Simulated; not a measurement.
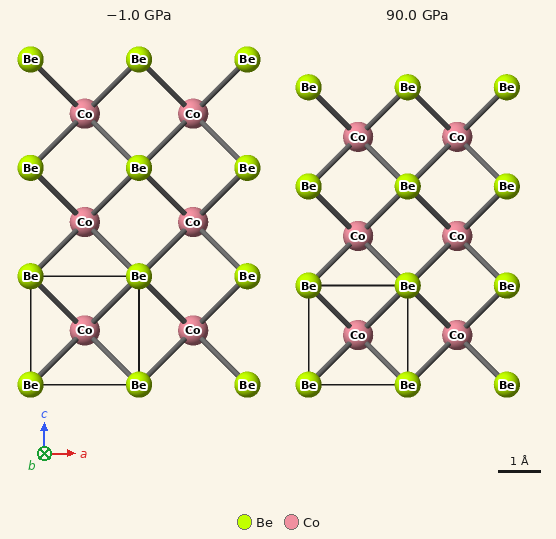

A crystal of BeCo (set up in Pm-3m), relaxed (cell and atoms) at several target pressures. The picture shows the first and the last member. Style: ball-and-stick. Shown: the cell of the calculation, repeated 2 × 1 × 3 with one cell outlined, along the b axis.

Computed with an electronic-structure code: DFT PBE, scalar-relativistic, plane waves, PAW. Settings: plane-wave cutoff 420 eV; k-point mesh 16 × 16 × 16 at −1.0 to 25.0, 18 × 18 × 18 at 50.0 and 90.0 GPa; occupations gaussian; smearing width 0.1 eV; collinear spin; cell and atoms relaxed; force threshold 0.008 eV/Å.

| pressure (GPa) | volume (Å³/atom) | a (Å) |
| --- | --- | --- |
| −1.0 | 8.761 | 2.597 |
| 0.0 | 8.715 | 2.593 |
| 1.0 | 8.673 | 2.589 |
| 4.0 | 8.548 | 2.576 |
| 12.0 | 8.258 | 2.547 |
| 25.0 | ? | ? |
| 50.0 | 7.313 | 2.446 |
| 90.0 | 6.697 | 2.375 |

**One row is withheld. What does the calculation give there?**

Murnaghan's form V = V₀(1 + B′P/B₀)^(−1/B′), with V₀ = 8.715 Å³ from the row at zero pressure, fits the other rows with B₀ = 202 GPa and B′ = 3.70 (largest miss 0.002 Å³). At 25.0 GPa it gives 8.715 × (1 + 3.70 × 25.0/202)^(−1/3.70) = 7.871 Å³ per atom. The calculation gives 7.871 Å³/atom (a = 2.506 Å). The estimate is right to the digits shown. From the first member to the last: Co–Co 2.597 → 2.375 Å, Be–Co 2.249 → 2.057 Å.

The whole series:

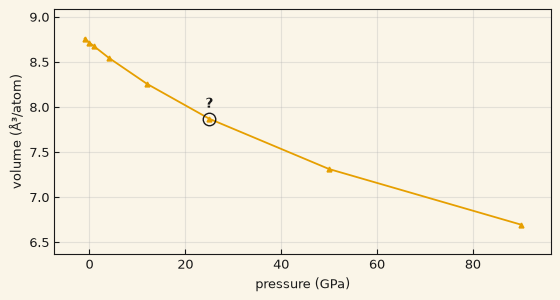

The cells carry a magnetic moment (0.4 to 0.1 μB per cell, summed over the sites, first to last member); only the order that this cell allows was tried.

Cost: 8 of the runs behind this (inputs of 2 atoms) took 18 to 42 s of wall time each (median 34 s), on one thread of Arm Neoverse V1 (where recorded). For example: PBE cell relaxation, 33 s. Launch command of the longest: `dft run input.yaml --threads 1 --pin off --max-ram 1331MiB --backend cpu --events-out ev --progress --plain --runs-dir out`. Some hosts were shared, so the times are rough. The program was a development build.
